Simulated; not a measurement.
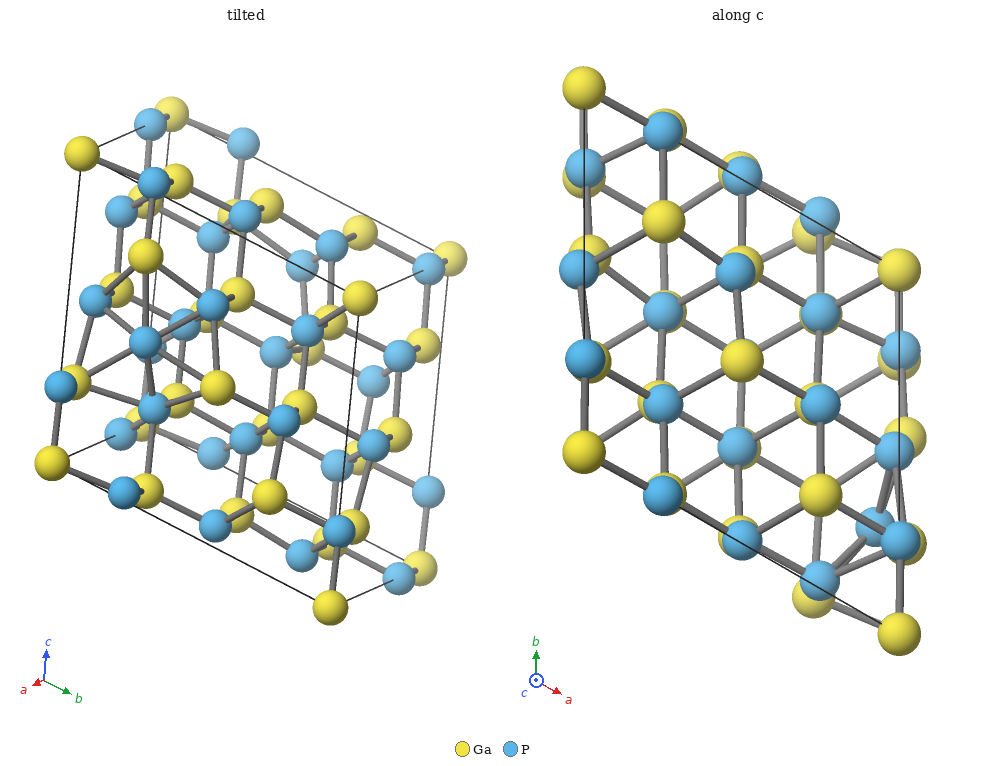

The image is a ball-and-stick drawing of a crystal, viewed slightly off an axis and along the c axis. The frame is the simulation cell; atoms at its boundary are shown with their periodic copies. Cell: a = 9.535 Å, b = 9.535 Å, c = 9.535 Å, α = 109.47°, β = 109.47°, γ = 109.47°.

What is this?

Formula: Ga₁₆P₁₇. Content of the cell: 16 Ga, 17 P (Z = 1).

Provenance: a structure listed in the Materials Project, repeated into a supercell with a point defect put in. The atoms were relaxed in a fixed cell with DFT PBE, scalar-relativistic, plane waves, PAW.

Run time: the PBE relaxation behind this (33 atoms in its input) took 3.2 min of wall time on 4 threads of Arm Neoverse V1, with a peak memory of 2.3 GiB. The host was shared, and the program was a development build.
